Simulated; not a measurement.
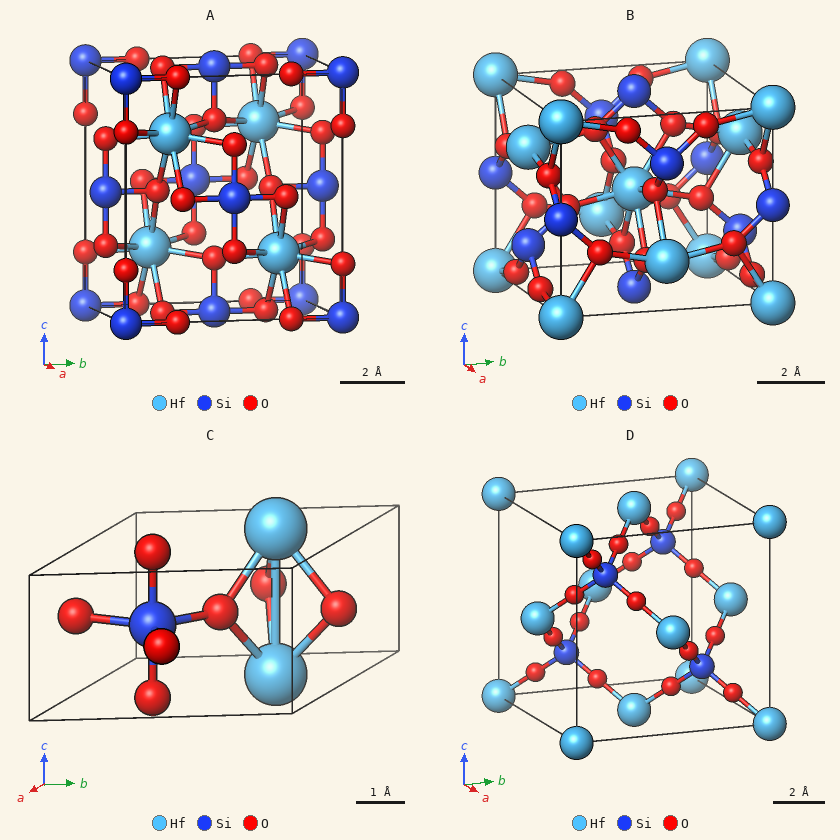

Four structures of HfSiO4, each relaxed to rest (conventional cells in solid outline, small ones repeated, each panel with its own scale). Method: DFT PBE, scalar-relativistic, plane waves, PAW, without spin polarisation.

> What are the structures shown?

A: 24 atoms a cell on a face-centred orthorhombic lattice, F222; B: 24 atoms a cell on a body-centred tetragonal lattice, I4_1/amd; C: 6 atoms a cell on a primitive hexagonal lattice, P-6m2; D: 24 atoms a cell on a face-centred cubic lattice, F-43m.

> Rank them by energy, lowest first.

B, then D (+111 meV/atom), C (+399 meV/atom) and A (+754 meV/atom), energies at zero smearing.

> Collect the results in a table.

| panel | structure | E − E(lowest) (meV/atom) | volume (Å³/atom) | gap (eV) |
| --- | --- | --- | --- | --- |
| B | I4_1/amd | 0 | 11.1 | 5.33 |
| D | F-43m | 111 | 23.4 | 4.76 |
| C | P-6m2 | 399 | 14.5 | 2.36 |
| A | F222 | 754 | 11.7 | 0.97 |

Some of these may be structure types tried for this composition rather than known phases, and the most stable form need not be among them. Gaps are taken on the k-mesh, the band path or extra points of each run.

Time and hardware: 4 timed runs behind this (PBE cell relaxation; inputs of 6 to 12 atoms) took 24 s to 7.6 min of wall time each, on 1 to 2 threads of Arm Neoverse V1 or Intel Xeon at 2.7 GHz. The hosts were shared, and the program was a development build.
